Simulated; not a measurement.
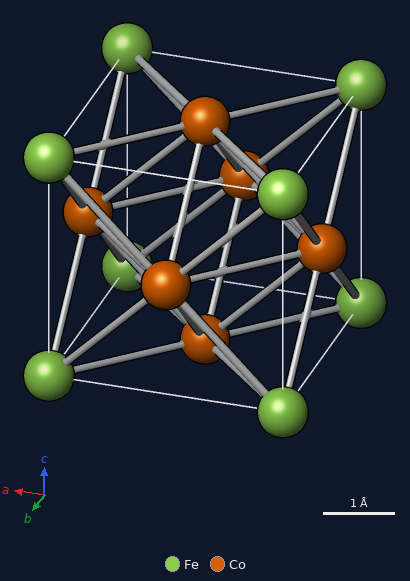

Phonons of solid FeCo$_{3}$, space group Pm-3m (No. 221), at the zone centre. Style: ball-and-stick. Shown: the cell of the calculation, from a free direction.

Theory: DFT PBEsol, scalar-relativistic, plane waves, PAW.

The input:
```yaml
crystal:
  lattice:
    - [3.4869984416, 0.0, 0.0]
    - [0.0, 3.4869984416, 0.0]
    - [0.0, 0.0, 3.4869984416]
  atoms:
    - { symbol: Fe, position: [0.0, 0.0, 0.0], spin: 2.74 }
    - { symbol: Co, position: [0.5, 0.5, 0.0], spin: 1.77 }
    - { symbol: Co, position: [0.5, 0.0, 0.5], spin: 1.77 }
    - { symbol: Co, position: [0.0, 0.5, 0.5], spin: 1.77 }
basis:
  ecutwfc: 420
kpoints:
  mp_grid: { grid: [12, 12, 12] }
hamiltonian:
  xc: pbesol
scf:
  occupations: { method: gaussian, width: 0.2 }
output:
  eigenvalues: true
  populations: true
magnetization:
  spin_polarized: true
phonons:
  method: dfpt
  eigenvectors: true
```

Launched with:
```bash
dft run input.yaml --threads 2 --pin off --max-ram 6144MiB --backend cpu --events-out ev --progress --plain --runs-dir out
```

The frequencies depend somewhat on the k-mesh and the smearing.

Question: List the optical modes.

Answer: The calculation's cell holds 4 atoms, so there are 9 optical modes, in 3 levels. The optical modes span 2T₁u + T₂u. No level is unstable.

```json
{"level": "1", "symmetry": "T₁u", "frequency (cm⁻¹)": "206", "activity": "infrared-active"}
{"level": "2", "symmetry": "T₂u", "frequency (cm⁻¹)": "211", "activity": "silent"}
{"level": "3", "symmetry": "T₁u", "frequency (cm⁻¹)": "309", "activity": "infrared-active"}
```

In this calculation the crystal has no gap, so free carriers would screen its infrared response.

The displacement patterns (one member of each degenerate set):

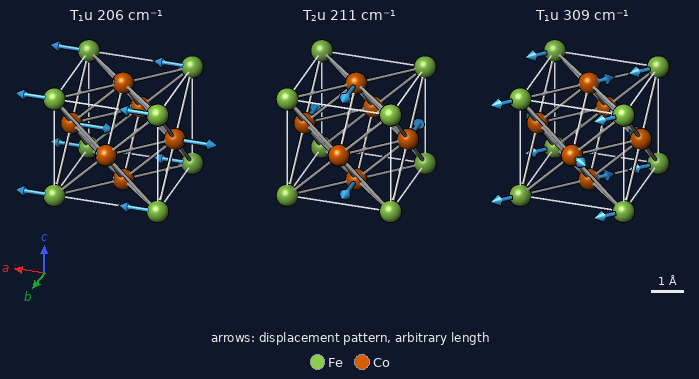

The PBEsol phonon run behind this took 2.8 min (wall time) on 2 threads of virtual AMD Turin (Zen 5), with a peak memory of 3.4 GiB. The host was shared with other jobs. The program was a development build.
